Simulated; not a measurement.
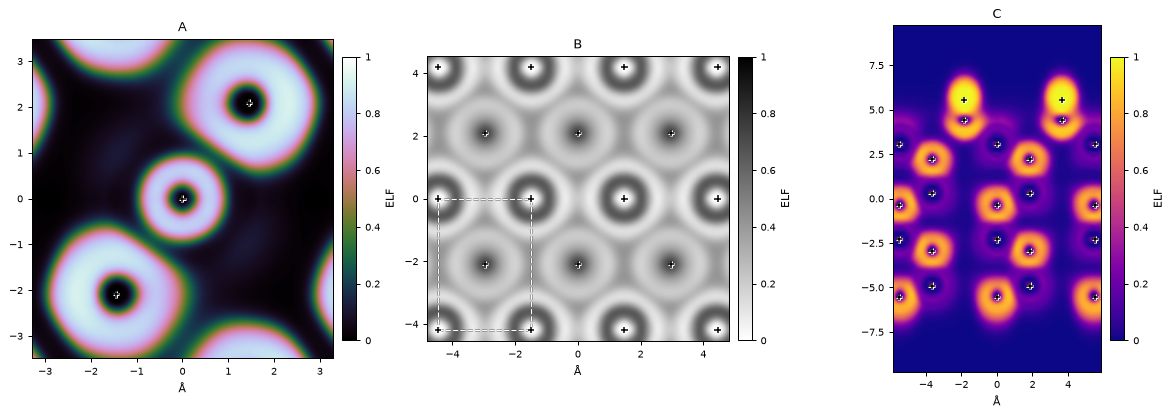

The electron localisation function of 3 systems, each on a plane through atoms (crosses mark nuclei in the plane).

Method: DFT PBEsol, scalar-relativistic, plane waves, PAW.

System 1: ZrS$_{2}$, the (110) plane of the conventional cell. Space group P-3m1.

```
Zr S
1.0
     3.62739    0.00000    0.00000
    -1.81369    3.14141    0.00000
     0.00000    0.00000    5.88079
Zr S
1 2
Direct
  0.00000 0.00000 0.00000
  0.33333 0.66667 0.24709
  0.66667 0.33333 0.75291
```

System 2: Ga$_{4}$HCN$_{4}$ (slab), the (110) plane of the calculation cell, a cut from vacuum to vacuum. Relaxed with some atoms held in place (force components of up to 1.8 eV/Å remain on those); spin-polarised.

```cif
data_structure
_symmetry_space_group_name_H-M 'P 1'
_symmetry_Int_Tables_number 1
_cell_length_a 3.1826
_cell_length_b 3.1826
_cell_length_c 28.5180
_cell_angle_alpha 90.000
_cell_angle_beta 90.000
_cell_angle_gamma 120.000
_cell_volume 250.15
loop_
_atom_site_label
_atom_site_type_symbol
_atom_site_fract_x
_atom_site_fract_y
_atom_site_fract_z
_atom_site_occupancy
N1 N 0.33333 0.66667 0.29806 1
Ga1 Ga 0.66667 0.33333 0.32049 1
N2 N 0.66667 0.33333 0.38897 1
Ga2 Ga 0.33333 0.66667 0.41141 1
N3 N 0.33333 0.66667 0.47922 1
Ga3 Ga 0.66667 0.33333 0.50301 1
N4 N 0.66667 0.33333 0.57004 1
Ga4 Ga 0.33333 0.66667 0.60011 1
C1 C 0.00000 0.00000 0.64693 1
H1 H 0.00000 0.00000 0.68601 1
```

System 3: TiNi, the (101) plane of the conventional cell. Space group Pm-3m; the program warned that a starting moment wasn't kept; spin-polarised, but the moments vanished.

```
Ti Ni
1.0
     2.97087    0.00000    0.00000
     0.00000    2.97087    0.00000
     0.00000    0.00000    2.97087
Ti Ni
1 1
Direct
  0.00000 0.00000 0.00000
  0.50000 0.50000 0.50000
```

Match each panel to its system.

Panel A is system 1, ZrS$_{2}$: the plane holds Zr and S. Zr–S (2.55 Å): the ELF peaks at about 0.85 in the valence shell of S, 0.8 Å from its nucleus, and is about 0.40 at the midpoint. Panel B is system 3, TiNi: the plane holds Ti and Ni. Ti–Ni (2.57 Å): the ELF is about 0.25 at the midpoint; no localised pair shows between them. Panel C is system 2, Ga$_{4}$HCN$_{4}$: the plane holds N, Ga, C and H. C–H (1.11 Å): the ELF is about 1 at the midpoint: an ordinary covalent bond to hydrogen.

Wall-clock times: PBEsol cell relaxation (2 atoms), 32 s on one thread of Intel Xeon Platinum 8488C (Sapphire Rapids); PBEsol single point (3 atoms), 42 s on one thread of Intel Xeon at 2.5 GHz (Skylake/Cascade Lake); PBEsol relaxation (10 atoms), 1.8 min on 2 threads of Intel Xeon 6975P-C (Granite Rapids). Launch command of the longest: `dft run input.yaml --threads 2 --pin off --max-ram 5120MiB --backend cpu --events-out ev --progress --plain --runs-dir out`. This isn't a like-for-like benchmark. The hosts were shared, and the program was a development build.
